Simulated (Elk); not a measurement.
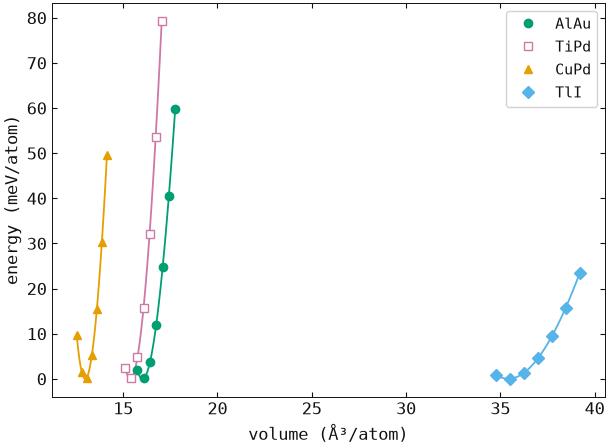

Method: all-electron LAPW DFT, no spin polarisation; energies at scaled volumes of the given cell, shape and fractions fixed, counted from the fit's minimum, third-order Birch-Murnaghan fit (Elk 11.2.3 (patched build)). Level: PBEsol.

occupations Fermi–Dirac; smearing width 0.05 eV; potentials APW+lo converged.

Energy against volume, with one curve for each compound, for AlAu, CuPd, TiPd and TlI (all in space group Pm-3m (No. 221)).

Settings that differ: AlAu: k mesh 8×8×8; TiPd: k mesh 8×8×8; CuPd: k mesh 9×9×9; TlI: k mesh 6×6×6.

The fitted equilibrium volumes, smallest first, are CuPd 12.987, TiPd 15.378, AlAu 16.026, TlI 35.421 Å³/atom. The fitted bulk moduli, smallest first, are TlI 22.8, AlAu 129.4, TiPd 170.5, CuPd 185.2 GPa.

Limits of the calculation: spin-orbit coupling left out, heavy elements (AlAu, TlI).

One of the inputs:
```
tasks
  0
  33
  43
  53

xctype
  22

rgkmax
  10.0

gmaxvr
  20.0

lmaxapw
  10

lmaxo
  8

nrmtscf
  1.5

nxlo
  2

lorbcnd
  .true.

nempty
  8

epspot
  1e-06

epsengy
  1e-05

maxscl
  120

stype
  3

swidth
  0.001837466

tforce
  .true.

plot3d
  0 0 0
  1 0 0
  0 1 0
  0 0 1
  15 15 15

tshift
  .false.

sppath
  './'

avec
  5.64650166038 0.00000000000 0.00000000000
  0.00000000000 5.64650166038 0.00000000000
  0.00000000000 0.00000000000 5.64650166038

atoms
  2
  'Pd.in'
  1
  0.5000000000 0.5000000000 0.5000000000   0.000 0.000 0.000
  'Cu.in'
  1
  0.0000000000 0.0000000000 0.0000000000   0.000 0.000 0.000

ngridk
  9 9 9
```

Run as:
```bash
OMP_NUM_THREADS=2 elk
```

Wall times with 2 atoms in the input: PBEsol single point (2 runs), 3.6 to 4.4 min each; PBEsol equation of state (2 runs), 4 to 4.1 min each. They ran on 2 threads of Arm Neoverse V2. Each time covers all that its run computed. The hosts were shared with other jobs.
